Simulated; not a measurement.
EuAg2: single-point calculation

- system: EuAg2 (6 atoms in the cell)
- method: DFT PBE, scalar-relativistic, plane waves, PAW; levels and slopes on a dense k mesh at the converged density, spin-polarised

The structure derives from an entry of the Crystallography Open Database. Figures and captions count atoms from 1; the log counts them from 0 in places.

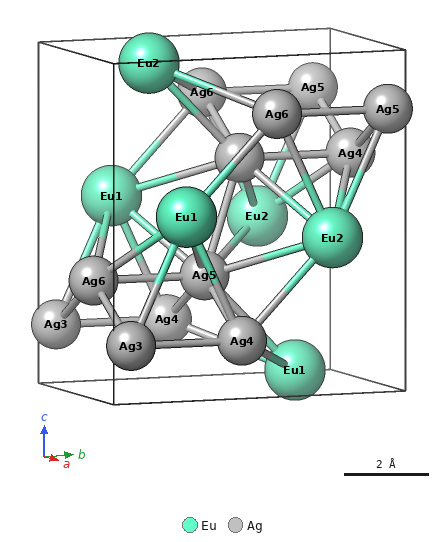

Figure 1. The structure as given in the input (ball-and-stick view of the cell 2 times as large as that of the calculation, set on its symmetry axes, seen slightly off an axis; atoms are numbered from 1 in the order of the input).

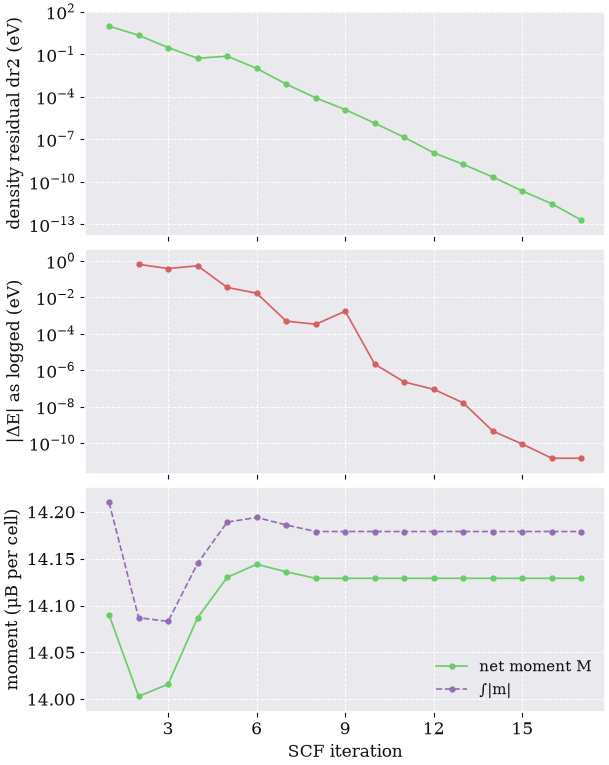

Figure 2. Convergence of the self-consistent field: density residual dr2, size of the energy change and magnetic moment against the SCF iteration. The residual falls almost steadily, with no more than small rises. The net moment starts and ends at 14.1 μB per cell.

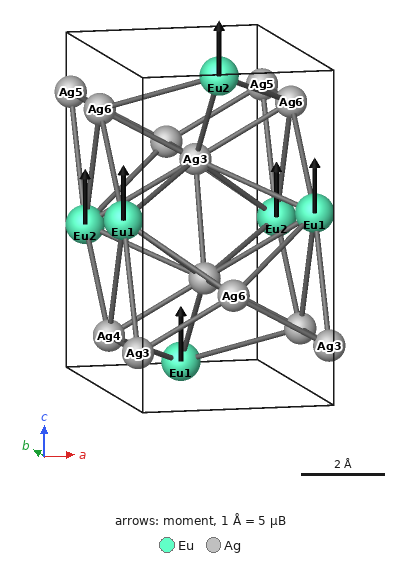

Figure 3. Magnetic moments of the sites as black arrows (ball-and-stick view of the cell 2 times as large as that of the calculation, set on its symmetry axes, seen slightly off an axis; atoms are numbered from 1 in the order of the input); small moments hardly show. The run is collinear, so the axis drawn is arbitrary. Site moments: Eu1, Eu2 (6.82 μB). They are counted near the atoms and needn't add up to the moment of the cell.

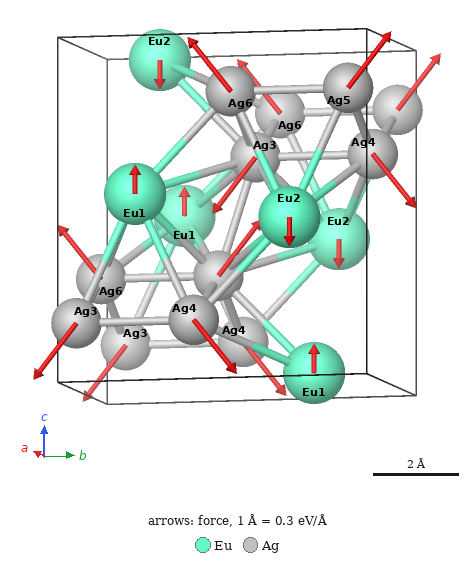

Figure 4. Forces on the atoms as red arrows (ball-and-stick view of the cell 2 times as large as that of the calculation, set on its symmetry axes, seen at an oblique angle; atoms are numbered from 1 in the order of the input). The largest act on all 4 Ag atoms (0.51 eV/Å); Eu1, Eu2 (0.21 eV/Å). The geometry is not a stationary point of this energy.

These pictures come from the run below.

The input
```yaml
crystal:
  lattice:
    - [-2.3925, 3.767, 4.1075]
    - [2.3925, -3.767, 4.1075]
    - [2.3925, 3.767, -4.1075]
  atoms:
    - { symbol: Eu, position: [0.79, 0.54, 0.25], spin: 7.0 }
    - { symbol: Eu, position: [0.21, 0.46, 0.75], spin: 7.0 }
    - { symbol: Ag, position: [0.23, 0.17, 0.06] }
    - { symbol: Ag, position: [0.61, 0.17, 0.44] }
    - { symbol: Ag, position: [0.77, 0.83, 0.94] }
    - { symbol: Ag, position: [0.39, 0.83, 0.56] }
basis:
  ecutwfc: 420
kpoints:
  mp_grid: { grid: [10, 10, 10] }
hamiltonian:
  xc: pbe
  pseudopotentials: { kind: paw }
scf:
  occupations: { method: gaussian, width: 0.05 }
output:
  forces: true
  eigenvalues: true
  eigenstates:
    nscf_kmesh: { grid: [18, 18, 18] }
    top_band: c6
    de_dk: true
    localisation: true
  stress: true
  populations: true
checkpoint:
  write: ck
  compress: false
  write_wavefunctions: false
  write_every: 100000
magnetization:
  spin_polarized: true
```

Command:
```bash
dft run input.yaml --threads 2 --pin off --max-ram 5120MiB --backend cpu --events-out ev --progress --plain --runs-dir out
```

What the program printed
```
Eu: projections on atomic orbitals take those of the free atom [Kr 4d10] 4f7 5s2 5p6 5d0 6s2, of charge +0.00 (hamiltonian.pseudopotentials.projection_atoms); the dataset's partial waves leave at most 1.0e-3 of an orbital's norm unspanned inside its sphere
Engine: dft, aarch64-unknown-linux-gnu
Pseudopotentials: kind: paw
Pseudopotential: Eu, paw, valence charge 17, recommended cutoff 420 eV (normal), Eu.paw
Pseudopotential: Ag, paw, valence charge 19, recommended cutoff 420 eV (normal), Ag.paw
Functional definition: PBE
  parameter kappa = 0.804
  parameter beta = 0.06672455060314922
  exchange = pbe_x(kappa = kappa, mu = beta*pi^2/3)
  correlation = pbe_c(beta = beta)
Crystal: 6 atoms, lattice volume = 148.076 Å³
Basis set: ecut = 420 eV, 2879 PW (Γ), exchange–correlation on 90×90×90 points (8 copies of the dense FFT grid, shifted against one another)
Bands: 75, of which v1, the nominal top of the filled ones, is band 55 counted from 1 (54 counted from 0)
Symmetry: 8 space group operations
Space group: Imma (ITA 74), of the structure as read, at distance tolerance 5.3e-5 Å
Magnetic group: BNS 74.554 (UNI 652), of the structure as read, at distance tolerance 5.3e-5 Å
k-points: 171 of 1000
Non-local potential: Eu, projectors of the file, l = 0: 3, l = 1: 2, l = 2: 2, l = 3: 3
Non-local potential: Ag, projectors of the file, l = 0: 3, l = 1: 2, l = 2: 2, l = 3: 1
PAW form: soft (Blöchl's): semilocal exchange-correlation on the pseudo side does not see the compensation charge
PAW one-centre angular grid: Eu, 590 points (default); XC on 64 Gauss nodes
PAW one-centre angular grid: Ag, 590 points (default); XC on 64 Gauss nodes
Initial density: superposition of atomic densities (chi_scale 0.1, normalization cell)
Starting moments: Σ|m| = 14 μB on 2 of 6 sites
Initial wavefunctions: pseudopotential atomic-orbital guess
Functional: x = pbe(κ = 0.804, μ = 0.2195149727645171), c = pbe(β = 0.06672455060314922)
SCF iter   1: F=—  HF=-47896.704608 eV  |F-HF|=—  |Δ(HF+E_count)|=         —  Δρ=5.00e-2 (↑5.00e-2 ↓3.57e-2)  dr2=9.47e0  dr2_m=8.21e-1  M=14.090 μB ∫|m|=14.210 μB  β_m=0.30  ethr=3.10e-3  ⟨swp⟩=5.4  Hψ=77218  notcnv=0  defer=248
Mixer restart at iter 1: flushing history
preconditioner: auto → Kerker (q_TF=auto, 2.596 Å⁻¹)  [metal: Δε(μ)=0.000 eV  Ē_g=9.098 eV  σ=0.050 eV  W_gap=0.00  n_scr=40 (ndim 8)  ℏωp=26.3 eV  f_vac=0.000  D(μ)=10.76/eV (n_scr^D=122)]
spin=Collinear: Kerker preconditioning applied to the charge; magnetization (m = ρ↑ − ρ↓) channel mixes plain (no charge-response kernel on spin).
SCF iter   2: F=—  HF=-47896.055164 eV  |F-HF|=—  |Δ(HF+E_count)|=   6.49e-1  Δρ=2.73e-2 (↑2.73e-2 ↓1.79e-2)  dr2=2.18e0  dr2_m=3.37e-1  M=14.003 μB ∫|m|=14.087 μB  β_m=0.43  ethr=3.10e-3  ⟨swp⟩=2.8  Hψ=47212  notcnv=0  defer=2246
SCF iter   3: F=—  HF=-47896.436420 eV  |F-HF|=—  |Δ(HF+E_count)|=   3.81e-1  Δρ=1.42e-2 (↑1.42e-2 ↓6.13e-3)  dr2=2.95e-1  dr2_m=8.94e-2  M=14.016 μB ∫|m|=14.083 μB  β_m=0.71  ethr=1.98e-3  ⟨swp⟩=2.7  Hψ=43436  notcnv=0  defer=2335
SCF iter   4: F=—  HF=-47896.974949 eV  |F-HF|=—  |Δ(HF+E_count)|=   5.39e-1  Δρ=2.99e-3 (↑2.99e-3 ↓1.78e-3)  dr2=5.18e-2  dr2_m=1.04e-3  M=14.087 μB ∫|m|=14.145 μB  β_m=0.76  ethr=2.68e-4  ⟨swp⟩=4.0  Hψ=54308  notcnv=0  defer=2466
SCF iter   5: F=—  HF=-47897.009916 eV  |F-HF|=—  |Δ(HF+E_count)|=   3.50e-2  Δρ=4.84e-3 (↑4.84e-3 ↓1.30e-3)  dr2=7.31e-2  dr2_m=5.24e-3  M=14.130 μB ∫|m|=14.189 μB  β_m=0.82  ethr=4.71e-5  ⟨swp⟩=2.2  Hψ=40100  notcnv=0  defer=2498
SCF iter   6: F=—  HF=-47897.026839 eV  |F-HF|=—  |Δ(HF+E_count)|=   1.69e-2  Δρ=1.16e-3 (↑1.16e-3 ↓1.06e-3)  dr2=1.00e-2  dr2_m=9.23e-5  M=14.144 μB ∫|m|=14.194 μB  β_m=0.91  ethr=4.71e-5  ⟨swp⟩=4.1  Hψ=48503  notcnv=0  defer=2509
SCF iter   7: F=—  HF=-47897.026343 eV  |F-HF|=—  |Δ(HF+E_count)|=   4.96e-4  Δρ=3.02e-4 (↑3.02e-4 ↓2.88e-4)  dr2=7.79e-4  dr2_m=7.47e-6  M=14.136 μB ∫|m|=14.186 μB  β_m=0.96  ethr=9.13e-6  ⟨swp⟩=2.3  Hψ=37451  notcnv=0  defer=2534
SCF iter   8: F=—  HF=-47897.026674 eV  |F-HF|=—  |Δ(HF+E_count)|=   3.31e-4  Δρ=1.25e-4 (↑1.25e-4 ↓1.10e-4)  dr2=8.37e-5  dr2_m=1.50e-6  M=14.129 μB ∫|m|=14.179 μB  β_m=0.98  ethr=7.08e-7  ⟨swp⟩=2.0  Hψ=42867  notcnv=0  defer=2537
SCF iter   9: F=—  HF=-47897.028400 eV  |F-HF|=—  |Δ(HF+E_count)|=   1.73e-3  Δρ=4.86e-5 (↑4.86e-5 ↓2.57e-5)  dr2=1.24e-5  dr2_m=6.04e-7  M=14.129 μB ∫|m|=14.179 μB  β_m=0.99  ethr=7.61e-8  ⟨swp⟩=2.0  Hψ=40690  notcnv=0  defer=2537
SCF iter  10: F=—  HF=-47897.028402 eV  |F-HF|=—  |Δ(HF+E_count)|=   2.14e-6  Δρ=1.02e-5 (↑1.02e-5 ↓9.17e-6)  dr2=1.37e-6  dr2_m=1.52e-8  M=14.129 μB ∫|m|=14.179 μB  β_m=0.99  ethr=1.13e-8  ⟨swp⟩=2.0  Hψ=40100  notcnv=0  defer=2537
SCF iter  11: F=—  HF=-47897.028402 eV  |F-HF|=—  |Δ(HF+E_count)|=   2.24e-7  Δρ=6.23e-6 (↑6.23e-6 ↓3.48e-6)  dr2=1.38e-7  dr2_m=1.07e-8  M=14.129 μB ∫|m|=14.179 μB  β_m=1.00  ethr=1.25e-9  ⟨swp⟩=2.0  Hψ=40049  notcnv=0  defer=2537
SCF iter  12: F=—  HF=-47897.028402 eV  |F-HF|=—  |Δ(HF+E_count)|=   8.89e-8  Δρ=2.67e-6 (↑2.67e-6 ↓7.30e-7)  dr2=1.11e-8  dr2_m=2.51e-9  M=14.129 μB ∫|m|=14.179 μB  β_m=1.00  ethr=1.26e-10  ⟨swp⟩=2.0  Hψ=41024  notcnv=0  defer=2537
SCF iter  13: F=—  HF=-47897.028402 eV  |F-HF|=—  |Δ(HF+E_count)|=   1.60e-8  Δρ=5.95e-7 (↑5.95e-7 ↓4.77e-7)  dr2=1.71e-9  dr2_m=5.18e-11  M=14.129 μB ∫|m|=14.179 μB  β_m=0.85  ethr=1.01e-11  ⟨swp⟩=2.0  Hψ=41495  notcnv=0  defer=2537
SCF iter  14: F=—  HF=-47897.028402 eV  |F-HF|=—  |Δ(HF+E_count)|=  4.51e-10  Δρ=3.09e-7 (↑3.09e-7 ↓1.44e-7)  dr2=2.18e-10  dr2_m=2.63e-11  M=14.129 μB ∫|m|=14.179 μB  β_m=0.90  ethr=1.55e-12  ⟨swp⟩=2.0  Hψ=40369  notcnv=0  defer=2537
SCF iter  15: F=—  HF=-47897.028402 eV  |F-HF|=—  |Δ(HF+E_count)|=  8.73e-11  Δρ=8.49e-8 (↑8.49e-8 ↓4.15e-8)  dr2=2.26e-11  dr2_m=2.01e-12  M=14.129 μB ∫|m|=14.179 μB  β_m=0.95  ethr=1.00e-12  ⟨swp⟩=2.0  Hψ=38241  notcnv=0  defer=2537
SCF iter  16: F=—  HF=-47897.028402 eV  |F-HF|=—  |Δ(HF+E_count)|=  1.46e-11  Δρ=2.05e-8 (↑2.05e-8 ↓1.70e-8)  dr2=2.84e-12  dr2_m=8.32e-14  M=14.129 μB ∫|m|=14.179 μB  β_m=0.98  ethr=1.00e-12  ⟨swp⟩=1.0  Hψ=25651  notcnv=0  defer=2537
SCF iter  17: F=-47897.028402 eV  HF=-47897.028402 eV  |F-HF|=1.46e-11  |Δ(HF+E_count)|=  1.46e-11  Δρ=4.88e-9 (↑4.88e-9 ↓4.77e-9)  dr2=2.00e-13  dr2_m=4.68e-15  M=14.129 μB ∫|m|=14.179 μB  ethr=1.00e-12  ⟨swp⟩=12.6  Hψ=138262  notcnv=0
SCF 1 converged in 17 iterations: F = -47897.028402 eV  dr2 = 2.00e-13
  greatest PAW one-centre occupation: 1.001 electrons in one spin orbital (limit 2), on the Ag atom at site 5 (counted from 0), in its partial waves of l = 0
the search or the solves at the SCF's close seem to have found levels that the self-consistency loop had missed (the run counts 2). By its estimate they hold under 1e-12 electrons; where the run keeps them, the occupations were computed again with them
NSCF: frozen V_eff on 865 k-points
SCF converged after 17 iterations
Magnetization: 14.1291 μB (62.0646 up, 47.9354 down)
Absolute magnetization: 14.1806 μB (∫|ρ↑−ρ↓|, with the PAW one-centre terms)
Spin contamination: 0.0316 ħ² per cell (⟨S²⟩ above its minimum at these occupations)
Per-site moments (μB) at R_I (Å): [(6.815034993429512, 1.3524261828842141), (6.815034993429512, 1.3524261828842141), (-0.0013867599094890468, 1.1260346097651983), (-0.0013867599094892042, 1.1260346097651983), (-0.0013867599094894907, 1.1260346097651983), (-0.0013867599094890654, 1.1260346097651983)]
Free energy (F): -47897.028402 eV
Harris-Foulkes:  -47897.028402 eV  (|F-HF|=1.46e-11)
Internal energy: -47897.024856 eV  (E = F + TS)
E sigma→0 (E₀):  -47897.026629 eV
Entropy (-TS):   -0.003546 eV (-0.591 meV/atom)
Fermi energy:    13.219561 eV
--- Per-component energies (eV) ---
  E_band       = -1215.595060
  E_kinetic    = 2814.564003
  E_local      = -15010.577000  (includes V_loc(G=0)·N_el)
  E_nonlocal   = 1259.817605
  E_hartree    = 6577.477541
  E_xc         = -1096.108583
  E_vxc        = -1347.941027  (∫ρ·V_xc dr)
  E_paw        = -28380.389975  (= ΣΔE_a)
  E_vpaw       = -2086.414985  (= ΣTr[D̂ρ^β])
  E_aug_tail   = 0.001233  (compensation charges beyond the density's cutoff)
  E_ewald      = -14061.809680
  E_smearing   = -0.003546  (= −TS)
  E_closure    = -0.000000  (closes the sum)
  Σ components = -47897.028402   (vs F -47897.028402, Δ=0.00e0)
--- Forces (eV/Å), atoms counted from 1 ---
  atom   1  Eu     0.00000000     0.00000000     0.21201452
  atom   2  Eu     0.00000000     0.00000000    -0.21201452
  atom   3  Ag     0.00000000    -0.31693965    -0.39653196
  atom   4  Ag     0.00000000     0.31693965    -0.39653196
  atom   5  Ag     0.00000000     0.31693965     0.39653196
  atom   6  Ag     0.00000000    -0.31693965     0.39653196
  max |Σ_I F_I| component: 1.11e-16 eV/Å
--- Stress (GPa, compression-positive) ---
        2.055316      -0.000000      -0.000000
       -0.000000       0.625342       0.000000
       -0.000000       0.000000       0.114766
  P = ⅓ Tr σ = 0.9318 GPa (9.318 kbar)
--- Band table (eV; the first three rows and the last of 342) ---
  k-point 0 ↑: bands = ["-78.9747", "-78.9692", "-78.9596", "-78.9585", "-42.5060", "-42.5045", "-42.4728", "-42.4520", "-42.4447", "-42.4438", "-42.4366", "-42.3922", "-42.3900", "-42.3888", "-42.3875", "-42.3808", "-28.1911", "-28.1728", "-7.1239", "-6.9783", "-6.9230", "-6.9194", "-6.9189", "-6.8512", "6.9128", "7.7062", "7.7992", "7.9648", "8.0206", "8.0297", "8.0598", "8.2741", "8.2984", "8.3589", "8.4945", "8.4968", "8.6199", "8.6335", "8.8062", "8.9891", "9.0273", "9.2881", "9.4512", "9.4867", "9.7181", "11.2267", "12.4664", "12.7893", "12.8711", "12.8849", "12.9172", "12.9185", "12.9293", "12.9317", "12.9372", "12.9425", "12.9646", "12.9732", "12.9732", "12.9816", "13.2442", "13.2639", "13.4979", "13.5491", "13.5640", "13.8887", "14.4564", "16.3712", "17.0888", "17.3247", "17.5628", "17.6978", "19.1197", "19.5990", "19.6976"]
  k-point 1 ↑: bands = ["-78.9744", "-78.9689", "-78.9600", "-78.9587", "-42.5048", "-42.5032", "-42.4732", "-42.4519", "-42.4478", "-42.4420", "-42.4353", "-42.3939", "-42.3933", "-42.3886", "-42.3871", "-42.3788", "-28.1906", "-28.1732", "-7.1175", "-6.9791", "-6.9309", "-6.9214", "-6.9142", "-6.8575", "7.0269", "7.7253", "7.7515", "7.8947", "7.9728", "8.0753", "8.1783", "8.1880", "8.2508", "8.3846", "8.4276", "8.4989", "8.6299", "8.7551", "8.8341", "9.0086", "9.0390", "9.2368", "9.4847", "9.5272", "9.6957", "11.1935", "12.1861", "12.8116", "12.8607", "12.8804", "12.9095", "12.9120", "12.9273", "12.9285", "12.9391", "12.9394", "12.9625", "12.9652", "12.9729", "12.9786", "13.0278", "13.4035", "13.4689", "13.6480", "13.8593", "13.9144", "14.4242", "16.2905", "16.9986", "17.3299", "17.5386", "17.8092", "18.7018", "19.3845", "19.7332"]
  k-point 2 ↑: bands = ["-78.9733", "-78.9681", "-78.9613", "-78.9593", "-42.5018", "-42.4989", "-42.4747", "-42.4523", "-42.4513", "-42.4412", "-42.4316", "-42.3991", "-42.3968", "-42.3915", "-42.3843", "-42.3762", "-28.1891", "-28.1743", "-7.0993", "-6.9813", "-6.9430", "-6.9266", "-6.9113", "-6.8750", "7.3351", "7.7021", "7.7719", "7.7758", "7.9848", "7.9869", "8.1236", "8.2350", "8.2764", "8.2957", "8.3999", "8.5243", "8.7095", "8.8652", "8.9222", "9.0705", "9.0765", "9.1722", "9.4922", "9.6381", "9.6644", "11.1344", "11.6984", "12.7511", "12.8490", "12.8739", "12.8968", "12.9062", "12.9212", "12.9254", "12.9354", "12.9396", "12.9500", "12.9612", "12.9716", "12.9737", "12.9743", "13.2253", "13.6687", "13.8463", "13.9549", "14.0455", "14.4387", "15.8902", "16.5315", "17.5891", "17.6246", "18.0225", "18.6251", "18.8951", "19.3423"]
  k-point 170 ↓: bands = ["-78.9764", "-78.9754", "-78.9657", "-78.9603", "-42.5139", "-42.5064", "-42.4739", "-42.4668", "-42.4561", "-42.4284", "-42.4261", "-42.4204", "-42.4073", "-42.3895", "-42.3887", "-42.3760", "-25.1084", "-25.0951", "-4.8992", "-4.7452", "-4.6563", "-4.5934", "-4.5743", "-4.5109", "7.6938", "7.7659", "7.7672", "7.9592", "8.0008", "8.0034", "8.2251", "8.2330", "8.3028", "8.4856", "8.5137", "8.5772", "8.6474", "8.7081", "8.9290", "9.1207", "9.2070", "9.3445", "9.5078", "9.6718", "10.0462", "10.2347", "10.9894", "11.7268", "14.5198", "14.8057", "16.1894", "16.2996", "16.6299", "16.6998", "16.7290", "16.8750", "16.9949", "17.1304", "17.3356", "17.3931", "17.4726", "17.5355", "17.5557", "17.5781", "17.6635", "17.6939", "17.6944", "17.7410", "17.8166", "17.8340", "18.0119", "18.2598", "19.2529", "19.3386", "19.3942"]
--- Löwdin populations: 6 sites ---
  site symbol       q [e]    m [muB]
     0     Eu     17.3171     7.0752
     1     Eu     17.3171     7.0752
     2     Ag     18.7427    -0.0200
     3     Ag     18.7427    -0.0200
     4     Ag     18.7427    -0.0200
     5     Ag     18.7427    -0.0200
  spilling = 0.003592 (of n_electrons = 110.000000)
--- Fermi surface from the table of eigenstates, both spin states counted (twice the sheets' area in a run without spin) ---
  How far the three rows differ hints at the mesh's error and does not bound it.
  reading                E - E_F (eV)   area (Å⁻²)  resistivity times mean free path along x, y, z (Ω·m²), under one mean free path over the surface
  by tetrahedra          not read: the table's bands end at the surface's level or under it (raise output.eigenstates.top_band)
  by the states' slopes  not read: the table lacks a row of a band that the level cuts (widen output.eigenstates.e_range, raise output.eigenstates.top_band)
  on every second point  not read: the table's bands end at the surface's level or under it (raise output.eigenstates.top_band)
```

Results in brief

```tsv
quantity	value
outcome	converged
space group (tolerance 0.01 Å)	Imma (74)
electrons treated	110
free energy	−47897.0284 eV
Fermi energy	13.220 eV
net moment of the cell	14.13 μB
integrated absolute moment	14.18 μB
pressure	0.93 GPa
largest force (length of the vector)	0.508 eV/Å
hardware	2 threads of Arm Neoverse N1, 98 GiB of memory available, shared host
wall time	20 min (CPU time 40 min)
peak memory	3.1 GiB
```
